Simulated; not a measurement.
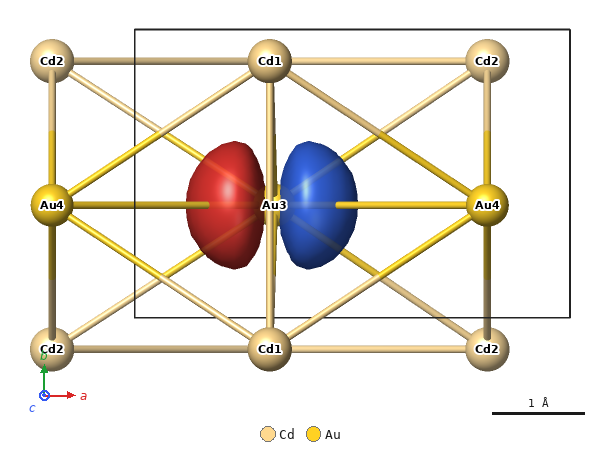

CdAu: one atom of the 4-atom cell (and its periodic copies) was moved a little. Density after less density before, blue at +0.3 and red at −0.3 e/Å³, seen along the c axis; cell a = 4.76 Å, b = 3.15 Å, c = 4.86 Å, α = 90.00°, β = 90.00°, γ = 90.00°. The lobes lie largely inside the PAW sphere, where the density is a smoothed one.

Space group Pmma; the calculation finds a residual pressure of about 7 GPa at this fixed cell.

These are results of DFT PBE, scalar-relativistic, plane waves, PAW, not measurements.

Q: Find the displaced atom and its direction.

A: Au3 moved towards the blue lobe, to the right in the picture. In the run the shift was 0.05 Å along [1 0 0] in the axes of the cell drawn.

Q: How much does the computed force on the atom change?

A: The force on it changes by 0.26 eV/Å along the move, against it: a stiffness of about 5.3 eV/Å² for this sublattice shift.

Of two timed runs behind this (inputs of 4 atoms), the shorter took 80 s of wall time and the longer 2 min, on one thread of Arm Neoverse N1. The hosts were shared, and the program was a development build.
